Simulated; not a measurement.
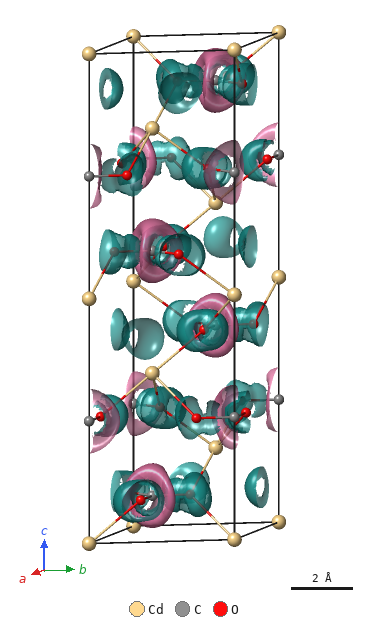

Figure 1: CdCO3. Bonding charge density, ρ(crystal) − Σ ρ(neutral atoms): teal surfaces at +0.08 and pink ones at −0.08 e/Å³, in the conventional cell seen slightly off an axis (the regions close to the nuclei are left out). Cores are masked to 0.9 Å (Cd), 0.6 Å (C) and 0.6 Å (O).

Space group R-3c; the calculation finds a residual pressure of about 6 GPa at this fixed cell.

All numbers below come from an electronic-structure code, DFT PBE, scalar-relativistic, plane waves, PAW.

In a PAW calculation such maps are meaningful between the atoms, not at the nuclei.

```cif
data_structure
_symmetry_space_group_name_H-M 'P 1'
_symmetry_Int_Tables_number 1
_cell_length_a 4.9204
_cell_length_b 4.9204
_cell_length_c 16.2980
_cell_angle_alpha 90.000
_cell_angle_beta 90.000
_cell_angle_gamma 120.000
_cell_volume 341.72
loop_
_atom_site_label
_atom_site_type_symbol
_atom_site_fract_x
_atom_site_fract_y
_atom_site_fract_z
_atom_site_occupancy
Cd1 Cd 0.66667 0.33333 0.83333 1
Cd2 Cd 0.00000 0.00000 0.50000 1
Cd3 Cd 0.33333 0.66667 0.16667 1
Cd4 Cd 0.66667 0.33333 0.33333 1
Cd5 Cd 0.33333 0.66667 0.66667 1
Cd6 Cd 0.00000 0.00000 0.00000 1
C1 C 0.00000 0.00000 0.75000 1
C2 C 0.66667 0.33333 0.08333 1
C3 C 0.33333 0.66667 0.41667 1
C4 C 0.66667 0.33333 0.58333 1
C5 C 0.33333 0.66667 0.91667 1
C6 C 0.00000 0.00000 0.25000 1
O1 O 0.26140 0.00000 0.75000 1
O2 O 0.92807 0.33333 0.08333 1
O3 O 0.59473 0.66667 0.41667 1
O4 O 0.00000 0.26140 0.75000 1
O5 O 0.66667 0.59473 0.08333 1
O6 O 0.33333 0.92807 0.41667 1
O7 O 0.73860 0.73860 0.75000 1
O8 O 0.40527 0.07193 0.08333 1
O9 O 0.07193 0.40527 0.41667 1
O10 O 0.73860 0.00000 0.25000 1
O11 O 0.40527 0.33333 0.58333 1
O12 O 0.07193 0.66667 0.91667 1
O13 O 0.66667 0.07193 0.58333 1
O14 O 0.33333 0.40527 0.91667 1
O15 O 0.00000 0.73860 0.25000 1
O16 O 0.92807 0.59473 0.58333 1
O17 O 0.59473 0.92807 0.91667 1
O18 O 0.26140 0.26140 0.25000 1
```

**Read the map: where is density gained and where lost?**

C–O (1.29 Å): Δρ is +0.61 e/Å³ at the midpoint, where it peaks: bond charge of a polar bond. Cd–O (2.29 Å): Δρ is −0.014 e/Å³ at the midpoint, so little or no bond charge builds up halfway. Over the whole cell, outside the masked cores, the largest gain lies in the shortest C–O contact, between the masked cores, and the largest loss lies at the edge of the masked core of C. The rearranged charge, half the integral of |Δρ|, is about 0.26 e an atom. Bader charges: Cd +1.38, C +2.23 and O −1.20 e.

**Does the calculation give a gap?**

It is gapped, with a Kohn–Sham gap of 3.0 eV on the k-point mesh.

Time and hardware: the run behind this (10 atoms in its input) took 4.3 min of wall time on one thread of Arm Neoverse N1, with a peak memory of 0.87 GiB. Launch command: `dft run input.yaml --threads 1 --pin off --max-ram 3072MiB --backend cpu --events-out ev --progress --plain --runs-dir out`. The host was shared with other jobs. The program was a development build.
